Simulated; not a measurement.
ZrS

Input file:

```
crystal:
  lattice:
    - [0.0, 2.6142601006, 2.6142601006]
    - [2.6142601006, 0.0, 2.6142601006]
    - [2.6142601006, 2.6142601006, 0.0]
  atoms:
    - { symbol: Zr, position: [-0.0072594569, 0.0072594569, 0.0120990949] }
    - { symbol: S, position: [0.5206559401, 0.4793440599, 0.4655734332] }
basis:
  ecutwfc: 420
kpoints:
  mp_grid: { grid: [14, 14, 14] }
hamiltonian:
  xc: pbe
scf:
  occupations: { method: gaussian, width: 0.15 }
output:
  forces: true
  stress: true
  eigenvalues: true
  write_density: true
  write_potential: true
  elf: true
  volumetric_format: npy
```

Launched as:

```sh
dft run input.yaml --threads 1 --pin off --max-ram 2048MiB --backend cpu --events-out ev --progress --plain --runs-dir out
```

Below, planes, directions and counts refer to the conventional cell (a = 5.23 Å, b = 5.23 Å, c = 3.70 Å, α = 90.00°, β = 135.00°, γ = 90.00°).

Space group Cm; not relaxed (largest force 1.3 eV/Å); computed pressure about 3 GPa in this cell.

Method: DFT PBE, scalar-relativistic, plane waves, PAW.

The density is the valence pseudo-density of a PAW calculation; it isn't the true density close to the nuclei.

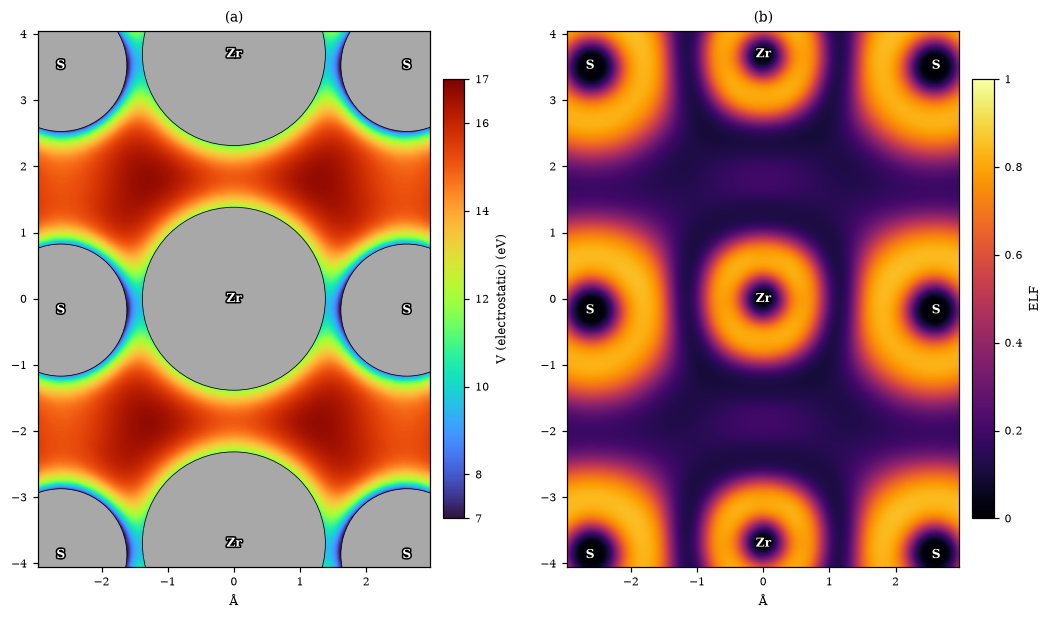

Figure 1. (a) electrostatic potential (local pseudopotential plus Hartree) felt by an electron; (b) ELF on the (101̄) plane of the conventional cell. Grey discs cover the atomic cores in the potential map.

What do the fields say about this system?

Answer. The section cuts through Zr and S sites.
Zr–S (2.62 Å): the ELF peaks at about 0.85 in the valence shell of S, 0.8 Å from its nucleus, and is about 0.25 at the midpoint (no localised pair shows between them).
The features right at Zr lie inside the PAW spheres, where the map follows smoothed inner orbitals and isn't to be read closely.
Outside the cores the potential energy rises away from the atoms and is highest about 2.2 Å from the nearest atoms; its zero is arbitrary.

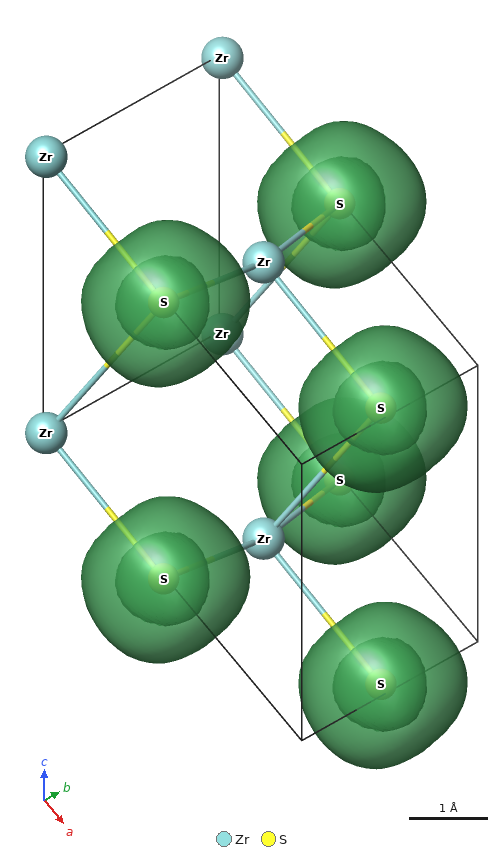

Figure 2. Isosurface of the electron localisation function at 0.75 (green), seen slightly off an axis. Core shells and regions of very low density are left out. Sticks mark near contacts.

What do the ELF domains correspond to?

Answer. At this value the surface marks out two regions wrapped around S (the valence shell of each), counted in one cell of 4 atoms. Any copies at cell faces, edges or corners count once.


Zr–S (2.42 Å): the ELF peaks at about 0.85 in the valence shell of S, 0.8 Å from its nucleus, and is about 0.30 at the midpoint. Zr–S (2.57 Å): the ELF peaks at about 0.85 in the valence shell of S, 0.8 Å from its nucleus, and is about 0.25 at the midpoint; no shared electron pair shows on this line.

Does the calculation give a band gap?

Answer. It has no gap at the Fermi level in this calculation.

The PBE single point behind this (2 atoms in its input) took 49 s on one thread of AMD EPYC 7R43 (Zen 3), with a peak memory of 0.81 GiB. The host was shared with other jobs. The program was a development build.
